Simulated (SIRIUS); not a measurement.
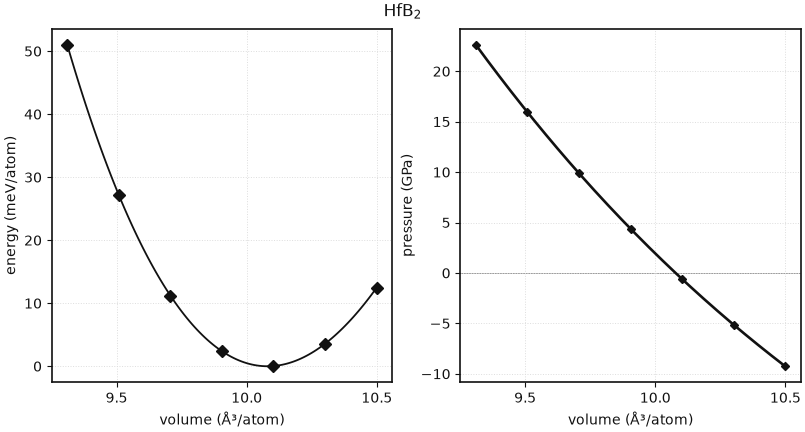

The picture above shows the energy and pressure against volume for HfB₂, space group P6/mmm (No. 191).

The given structure:
```cif
data_structure
_symmetry_space_group_name_H-M 'P 1'
_symmetry_Int_Tables_number 1
_cell_length_a 3.1400
_cell_length_b 3.1400
_cell_length_c 3.4800
_cell_angle_alpha 90.000
_cell_angle_beta 90.000
_cell_angle_gamma 120.000
_cell_volume 29.71
loop_
_atom_site_label
_atom_site_type_symbol
_atom_site_fract_x
_atom_site_fract_y
_atom_site_fract_z
_atom_site_occupancy
Hf1 Hf 0.00000 0.00000 0.00000 1
B1 B 0.66667 0.33333 0.50000 1
B2 B 0.33333 0.66667 0.50000 1
```

Method: plane-wave DFT, no spin polarisation; energies at scaled volumes of the given cell, shape and fractions fixed, counted from the fit's minimum, third-order Birch-Murnaghan fit (SIRIUS 7.10.0). Level: RPBE.

k mesh 5×5×4; occupations Fermi–Dirac; smearing width 0.05 eV; potentials dojo sr pbe 0.4.1 standard; wave cutoff 1054 eV; density cutoff 4214 eV.

Give the fitted equation-of-state parameters.

A third-order Birch–Murnaghan fit gives V0 = 10.08 Å³/atom, B0 = 245 GPa and B′ = 3.9.

How does the pressure vary with volume?

It falls from 22.62 GPa at volume 9.31 Å³/atom to −9.25 GPa at 10.50 Å³/atom, and changes sign near 10.08 Å³/atom.

Caveats: coarse k mesh; the atomic fractions, and in a volume scan the shape, are frozen while scaling, which makes layered, chain and framework solids too stiff.

Cost: the SIRIUS run behind this (3 atoms in its input) needed 1.7 min of wall time on one thread of Arm Neoverse V1. The host was shared with other jobs, which can slow a run.
